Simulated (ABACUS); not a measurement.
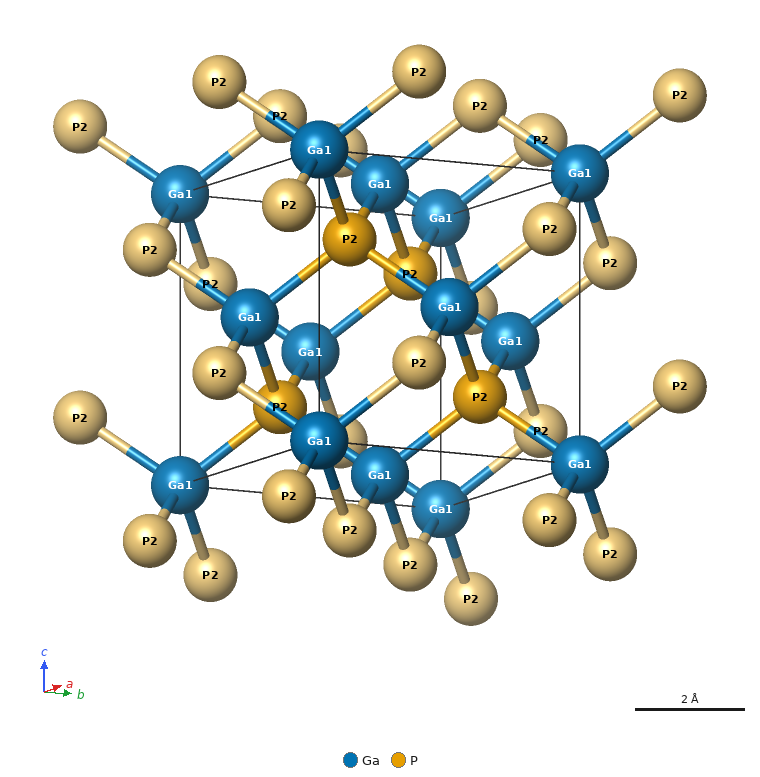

Figure 1. The structure (ball-and-stick view of the cell 4 times as large as that of the calculation, set on its symmetry axes, seen at an oblique angle; neighbours outside the cell are drawn fainter; atoms are numbered from 1 in the order of the input).

## Electronic-structure run, with input and output: GaP

System: GaP (F-43m, 2 atoms in the cell).
Method: Kohn-Sham DFT of a periodic cell, r2SCAN, SG15 ONCV 1.2 PBE, no spin polarisation (ABACUS 3.10.1).

The structure derives from an entry of the Crystallography Open Database. It belongs to a series of runs on one base structure; here: bands on the converged density.

### Log
```
ABACUS v3.10.1

               Atomic-orbital Based Ab-initio Computation at UStc

 ------------------------------------------------------------------------------------

 READING GENERAL INFORMATION
                           global_out_dir = OUT.GaP/
                           global_in_card = INPUT
                               pseudo_dir = ./
                              orbital_dir =
                                    DSIZE = 4
                                    GSIZE = 1

 READING UNITCELL INFORMATION
                                    ntype = 2
                  lattice constant (Bohr) = 1.88973
              lattice constant (Angstrom) = 1

 READING ATOM TYPE 1
                               atom label = Ga
                      L=0, number of zeta = 1
                      L=1, number of zeta = 1
                      L=2, number of zeta = 1
             number of atom for this type = 1

 READING ATOM TYPE 2
                               atom label = P
                      L=0, number of zeta = 1
                      L=1, number of zeta = 1
                      L=2, number of zeta = 1
             number of atom for this type = 1

                        TOTAL ATOM NUMBER = 2
DIRECT COORDINATES
    atom                   x                   y                   z     mag                  vx                  vy                  vz
taud_Ga1            0.0000000000        0.0000000000        0.0000000000  0.0000        0.0000000000        0.0000000000        0.0000000000
taud_P1            0.7500000000        0.7500000000        0.7500000000  0.0000        0.0000000000        0.0000000000        0.0000000000

                          Volume (Bohr^3) = 273.178
                             Volume (A^3) = 40.4807

 Lattice vectors: (Cartesian coordinate: in unit of a_0)
                   +0            +2.72525            +2.72525
             +2.72525                  +0            +2.72525
             +2.72525            +2.72525                  +0
 Reciprocal vectors: (Cartesian coordinate: in unit of 2 pi/a_0)
            -0.183469           +0.183469           +0.183469
            +0.183469           -0.183469           +0.183469
            +0.183469           +0.183469           -0.183469
 The esolver type has been set to : ksdft_pw

                PAO radial cut off (Bohr) = 7

 Read in pseudopotential file is Ga_ONCV_PBE-1.2.upf
                     pseudopotential type = NC
          exchange-correlation functional = PBE
                 nonlocal core correction = 0
                        valence electrons = 13
                                     lmax = 2
                           number of zeta = 0
                     number of projectors = 6
                           L of projector = 0
                           L of projector = 0
                           L of projector = 1
                           L of projector = 1
                           L of projector = 2
                           L of projector = 2
 XC functional updated to : MGGA_X_R2SCAN+MGGA_C_R2SCAN
          exchange-correlation functional = MGGA_X_R2SCAN+MGGA_C_R2SCAN
                PAO radial cut off (Bohr) = 7

 Read in pseudopotential file is P_ONCV_PBE-1.2.upf
                     pseudopotential type = NC
          exchange-correlation functional = PBE
                 nonlocal core correction = 0
                        valence electrons = 5
                                     lmax = 1
                           number of zeta = 0
                     number of projectors = 4
                           L of projector = 0
                           L of projector = 0
                           L of projector = 1
                           L of projector = 1
 XC functional updated to : MGGA_X_R2SCAN+MGGA_C_R2SCAN
          exchange-correlation functional = MGGA_X_R2SCAN+MGGA_C_R2SCAN
     initial pseudo atomic orbital number = 0

 SETUP THE ELECTRONS NUMBER
            electron number of element Ga = 13
      total electron number of element Ga = 13
             electron number of element P = 5
       total electron number of element P = 5
            AUTOSET number of electrons:  = 18
                           occupied bands = 9
                                   NBANDS = 19
                                   NLOCAL = 18

%%%%%%%%%%%%%%%%%%%%%%%%%%%%%%%%%%%%%%%%%%%%%%%%%%%%%%%%%%%%%%%%%%%%%%%%%%%%%%%%%%%%%%%%%%%%%%%%%%%%%%%%%%
 Warning: the number of valence electrons in pseudopotential > 3 for Ga: [Ar] 3d10 4s2 4p1
 Pseudopotentials with additional electrons can yield (more) accurate outcomes, but may be less efficient.
 If you're confident that your chosen pseudopotential is appropriate, you can safely ignore this warning.
%%%%%%%%%%%%%%%%%%%%%%%%%%%%%%%%%%%%%%%%%%%%%%%%%%%%%%%%%%%%%%%%%%%%%%%%%%%%%%%%%%%%%%%%%%%%%%%%%%%%%%%%%%

 SETUP THE PLANE WAVE BASIS
 energy cutoff for charge/potential (unit:Ry) = 376
            fft grid for charge/potential = [ 45, 45, 45 ]
                        fft grid division = [ 1, 1, 1 ]
        big fft grid for charge/potential = [ 45, 45, 45 ]
                                     nbxx = 91125
                                     nrxx = 91125

 SETUP PLANE WAVES FOR CHARGE/POTENTIAL
                    number of plane waves = 33487
                         number of sticks = 1369

 PARALLEL PW FOR CHARGE/POTENTIAL
     PROC   COLUMNS(POT)             PW
        1           1369          33487
 --------------- sum -------------------
        1           1369          33487
                            number of |g| = 338
                                  max |g| = 33.7957
                                  min |g| = 0

----------- Double Check Mixing Parameters Begin ------------
mixing_type: broyden
mixing_beta: 0.7
mixing_gg0: 1
mixing_gg0_min: 0.1
mixing_ndim: 8
----------- Double Check Mixing Parameters End ------------

 SETUP K-POINTS
                                    nspin = 1
                                   nkstot = 102
K-POINTS DIRECT COORDINATES
 KPOINTS    DIRECT_X    DIRECT_Y    DIRECT_Z  WEIGHT
       1  0.00000000  0.00000000  0.00000000  1.0000
       2  0.05000000  0.00000000  0.05000000  1.0000
       3  0.10000000  0.00000000  0.10000000  1.0000
       4  0.15000000  0.00000000  0.15000000  1.0000
       5  0.20000000  0.00000000  0.20000000  1.0000
       6  0.25000000  0.00000000  0.25000000  1.0000
       7  0.30000000  0.00000000  0.30000000  1.0000
       8  0.35000000  0.00000000  0.35000000  1.0000
       9  0.40000000  0.00000000  0.40000000  1.0000
      10  0.45000000  0.00000000  0.45000000  1.0000
      11  0.50000000  0.00000000  0.50000000  1.0000
      12  0.50000000  0.02500000  0.52500000  1.0000
      13  0.50000000  0.05000000  0.55000000  1.0000
      14  0.50000000  0.07500000  0.57500000  1.0000
      15  0.50000000  0.10000000  0.60000000  1.0000
      16  0.50000000  0.12500000  0.62500000  1.0000
      17  0.50000000  0.15000000  0.65000000  1.0000
      18  0.50000000  0.17500000  0.67500000  1.0000
      19  0.50000000  0.20000000  0.70000000  1.0000
      20  0.50000000  0.22500000  0.72500000  1.0000
      21  0.50000000  0.25000000  0.75000000  1.0000
      22  0.48750000  0.26250000  0.75000000  1.0000
      23  0.47500000  0.27500000  0.75000000  1.0000
      24  0.46250000  0.28750000  0.75000000  1.0000
      25  0.45000000  0.30000000  0.75000000  1.0000
      26  0.43750000  0.31250000  0.75000000  1.0000
      27  0.42500000  0.32500000  0.75000000  1.0000
      28  0.41250000  0.33750000  0.75000000  1.0000
      29  0.40000000  0.35000000  0.75000000  1.0000
      30  0.38750000  0.36250000  0.75000000  1.0000
[... 72 further k points ...]

           k-point number in this process = 26
       minimum distributed K point number = 25

[... K-POINTS CARTESIAN COORDINATES: 26 rows ...]

[... K-POINTS DIRECT COORDINATES: 26 rows ...]

 SETUP PLANE WAVES FOR WAVE FUNCTIONS
     energy cutoff for wavefunc (unit:Ry) = 94
              fft grid for wave functions = [ 45, 45, 45 ]
                    number of plane waves = 5065
                         number of sticks = 385

 PARALLEL PW FOR WAVE FUNCTIONS
     PROC   COLUMNS(POT)             PW
        1            385           5065
 --------------- sum -------------------
        1            385           5065

 SETUP NONLOCAL PSEUDOPOTENTIALS IN PLANE WAVE BASIS
 Ga non-local projectors:
 projector 1 L=0
 projector 2 L=0
 projector 3 L=1
 projector 4 L=1
 projector 5 L=2
 projector 6 L=2
 P non-local projectors:
 projector 1 L=0
 projector 2 L=0
 projector 3 L=1
 projector 4 L=1
      TOTAL NUMBER OF NONLOCAL PROJECTORS = 26

 Init Non-Local PseudoPotential table :
 Init Non-Local-Pseudopotential done.

                                     npwx = 4279

 -------------------------------------------
 NONSELF-CONSISTENT
 -------------------------------------------
                                 init_chg = file
 try to read charge from file
 Read in the charge density: OUT.GaP//GaP-CHARGE-DENSITY.restart
 try to read kinetic energy density from file
 Read in the kinetic energy density: OUT.GaP//GaP-TAU-DENSITY.restart

 PW ALGORITHM --------------- ION=   1  ELEC=   1--------------------------------
 k(1/102) Iter steps (avg)=12 threshold=1e-07
 k(2/102) Iter steps (avg)=12 threshold=1e-07
 k(3/102) Iter steps (avg)=12 threshold=1e-07
 k(4/102) Iter steps (avg)=13 threshold=1e-07
 k(5/102) Iter steps (avg)=13 threshold=1e-07
 k(6/102) Iter steps (avg)=14 threshold=1e-07
 k(7/102) Iter steps (avg)=15 threshold=1e-07
 k(8/102) Iter steps (avg)=17 threshold=1e-07
 k(9/102) Iter steps (avg)=18 threshold=1e-07
 k(10/102) Iter steps (avg)=19 threshold=1e-07
 k(11/102) Iter steps (avg)=17 threshold=1e-07
 k(12/102) Iter steps (avg)=17 threshold=1e-07
 k(13/102) Iter steps (avg)=18 threshold=1e-07
 k(14/102) Iter steps (avg)=19 threshold=1e-07
 k(15/102) Iter steps (avg)=20 threshold=1e-07
 k(16/102) Iter steps (avg)=19 threshold=1e-07
 k(17/102) Iter steps (avg)=19 threshold=1e-07
 k(18/102) Iter steps (avg)=26 threshold=1e-07
 k(19/102) Iter steps (avg)=24 threshold=1e-07
 k(20/102) Iter steps (avg)=19 threshold=1e-07
 k(21/102) Iter steps (avg)=19 threshold=1e-07
 k(22/102) Iter steps (avg)=19 threshold=1e-07
 k(23/102) Iter steps (avg)=20 threshold=1e-07
 k(24/102) Iter steps (avg)=20 threshold=1e-07
 k(25/102) Iter steps (avg)=18 threshold=1e-07
 k(26/102) Iter steps (avg)=18 threshold=1e-07
[... levels at 26 k points of this process ...]

 Density error is 0.00000000000
                          Error Threshold = 1.00000000000e-07
----------------------------------------------------------
     Energy           Rydberg                 eV
----------------------------------------------------------
 E_KohnSham     -143.3897922651      -1950.9182098411
 E_KS(sigma->0) -143.3897922649      -1950.9182098396
 E_Harris       -143.3897922651      -1950.9182098411
 E_band         -3.8458053173        -52.3248657142
 E_one_elec     -77.4173537234       -1053.3171347193
 E_Hartree      50.7506208718        690.4976208939
 E_xc           -20.2454355252       -275.4532816339
 E_Ewald        -96.4776238881       -1312.6454143789
 E_entropy(-TS) -0.0000000002        -0.0000000029
 E_descf        0.0000000000         0.0000000000
 E_exx          0.0000000000         0.0000000000
 E_Fermi        0.6170883354         8.3959175311
----------------------------------------------------------

 charge density convergence is achieved
 final etot is -1950.9182098 eV
 EFERMI = 8.3959175311 eV

 STATE ENERGY(eV) AND OCCUPATIONS    NSPIN == 1
 1/26 kpoint (Cartesian) = 0.0000 0.0000 0.0000 (4279 pws)
       1       -6.93098      0.0196078
       2       -6.93098      0.0196078
       3       -6.93098      0.0196078
       4       -6.80939      0.0196078
       5       -6.80939      0.0196078
       6       -5.68069      0.0196078
       7        7.47119      0.0196078
       8        7.47119      0.0196078
       9        7.47119      0.0196078
      10        9.47553    8.22246e-12
      11        11.5671    5.59464e-30
      12        11.5671    5.59464e-30
      13        11.5671    5.59464e-30
      14        16.7502    5.34258e-75
      15        17.8740    9.25641e-85
      16        17.8740    9.25641e-85
      17        20.7140        0.00000
      18        20.7140        0.00000
      19        20.7140        0.00000

 2/26 kpoint (Cartesian) = 0.0000 0.018347 0.0000 (4231 pws)
       1       -6.93854      0.0196078
       2       -6.92901      0.0196078
       3       -6.92901      0.0196078
       4       -6.81007      0.0196078
       5       -6.80872      0.0196078
       6       -5.63188      0.0196078
       7        7.07702      0.0196078
       8        7.33642      0.0196078
       9        7.33642      0.0196078
      10        9.84595    4.98386e-15
      11        11.4508    5.72489e-29
      12        11.7530    1.35987e-31
      13        11.7530    1.35987e-31
      14        16.9764    5.79936e-77
      15        17.4437    5.05998e-81
      16        17.9155    4.03604e-85
      17        20.8067        0.00000
      18        20.8067        0.00000
      19        20.9559        0.00000

 3/26 kpoint (Cartesian) = 0.0000 0.036694 0.0000 (4200 pws)
       1       -6.95835      0.0196078
       2       -6.92357      0.0196078
       3       -6.92357      0.0196078
       4       -6.81249      0.0196078
       5       -6.80683      0.0196078
       6       -5.48855      0.0196078
       7        6.28953      0.0196078
       8        6.99523      0.0196078
       9        6.99523      0.0196078
      10        10.4821    1.48576e-20
      11        11.2173    6.11251e-27
      12        12.2468    6.97831e-36
      13        12.2468    6.97831e-36
      14        16.5738    1.82192e-73
      15        17.6116    1.76034e-82
      16        18.0395    3.38324e-86
      17        21.0848        0.00000
      18        21.0848        0.00000
      19        21.3886        0.00000

 4/26 kpoint (Cartesian) = 0.0000 0.055041 0.0000 (4212 pws)
       1       -6.98447      0.0196078
       2       -6.91513      0.0196078
       3       -6.91513      0.0196078
       4       -6.81688      0.0196078
       5       -6.80396      0.0196078
       6       -5.25766      0.0196078
       7        5.40735      0.0196078
       8        6.55901      0.0196078
       9        6.55901      0.0196078
      10        10.5431    4.38600e-21
      11        11.4200    1.06105e-28
      12        12.9360    7.20268e-42
      13        12.9360    7.20268e-42
      14        15.8064    8.42103e-67
      15        18.2441    5.64954e-88
      16        18.5095        0.00000
      17        21.5468        0.00000
      18        21.5468        0.00000
      19        21.8587        0.00000

 5/26 kpoint (Cartesian) = 0.0000 0.073388 0.0000 (4208 pws)
       1       -7.01182      0.0196078
       2       -6.90432      0.0196078
       3       -6.90432      0.0196078
       4       -6.82272      0.0196078
       5       -6.80036      0.0196078
       6       -4.94685      0.0196078
       7        4.50487      0.0196078
       8        6.10730      0.0196078
       9        6.10730      0.0196078
      10        10.1924    4.87518e-18
      11        11.6881    4.97929e-31
      12        13.7396    7.54249e-49
      13        13.7396    7.54249e-49
      14        15.4953    4.24348e-64
      15        18.5258        0.00000
      16        19.5777        0.00000
      17        22.1872        0.00000
      18        22.1872        0.00000
      19        22.4130        0.00000

 6/26 kpoint (Cartesian) = 0.0000 0.091735 0.0000 (4208 pws)
       1       -7.03738      0.0196078
       2       -6.89212      0.0196078
       3       -6.89212      0.0196078
       4       -6.82962      0.0196078
       5       -6.79636      0.0196078
       6       -4.56406      0.0196078
       7        3.60717      0.0196078
       8        5.68503      0.0196078
       9        5.68503      0.0196078
      10        9.84773    4.81001e-15
      11        11.4963    2.30489e-29
      12        14.6118    2.00307e-56
      13        14.6118    2.00307e-56
      14        15.8227    6.08457e-67
      15        18.8780        0.00000
      16        20.7257        0.00000
      17        22.9839        0.00000
      18        22.9839        0.00000
      19        23.0993        0.00000

[... levels at 20 further k points ...]

 --------------------------------------------
 !FINAL_ETOT_IS -1950.918209841073 eV
 --------------------------------------------

 Output bands in file: OUT.GaP/BANDS_1.dat
```

The run was set up as follows.

### Input file
```
INPUT_PARAMETERS
suffix              GaP
calculation         nscf
basis_type          pw
pseudo_dir          ./
symmetry            -1
dft_functional      MGGA_X_R2SCAN+MGGA_C_R2SCAN
ecutwfc             94.0
pseudo_rcut         7
nspin               1
nbands              19
ks_solver           dav
smearing_method     fd
smearing_sigma      0.00367493
scf_thr             1e-08
scf_nmax            100
mixing_type         broyden
mixing_beta         0.7
mixing_tau          1
init_chg            file
pw_diag_thr         1e-07
out_band            1
kpar                4
```

### File STRU
```
ATOMIC_SPECIES
Ga 69.7230 Ga_ONCV_PBE-1.2.upf
P 30.9738 P_ONCV_PBE-1.2.upf

LATTICE_CONSTANT
1.8897261246

LATTICE_VECTORS
0.0000000000 2.7252500000 2.7252500000
2.7252500000 0.0000000000 2.7252500000
2.7252500000 2.7252500000 0.0000000000

ATOMIC_POSITIONS
Direct

Ga
0.0
1
0.0000000000 0.0000000000 0.0000000000 1 1 1

P
0.0
1
0.7500000000 0.7500000000 0.7500000000 1 1 1
```

### File KPT
```
K_POINTS
12
Line
0.00000000 0.00000000 0.00000000 10 // G
0.50000000 0.00000000 0.50000000 10 // X
0.50000000 0.25000000 0.75000000 10 // W
0.37500000 0.37500000 0.75000000 10 // K
0.00000000 0.00000000 0.00000000 10 // G
0.50000000 0.50000000 0.50000000 10 // L
0.62500000 0.25000000 0.62500000 10 // U
0.50000000 0.25000000 0.75000000 10 // W
0.50000000 0.50000000 0.50000000 10 // L
0.37500000 0.37500000 0.75000000 1 // K
0.62500000 0.25000000 0.62500000 10 // U
0.50000000 0.00000000 0.50000000 1 // X
```

Launched with:
```bash
OMP_NUM_THREADS=1 mpirun -np 4 abacus > log
```

### Summary

- outcome: converged
- space group (tolerance 0.01 Å): F-43m (216)
- electrons treated: 18
- Fermi energy of the self-consistent step: 8.361 eV
- gap on the band path: 1.82 eV
- hardware: 4 threads of Intel Xeon (Granite Rapids), 12 GiB of memory available, shared host
- wall time: 75 s (CPU time 5 min)
- peak memory: 0.48 GiB
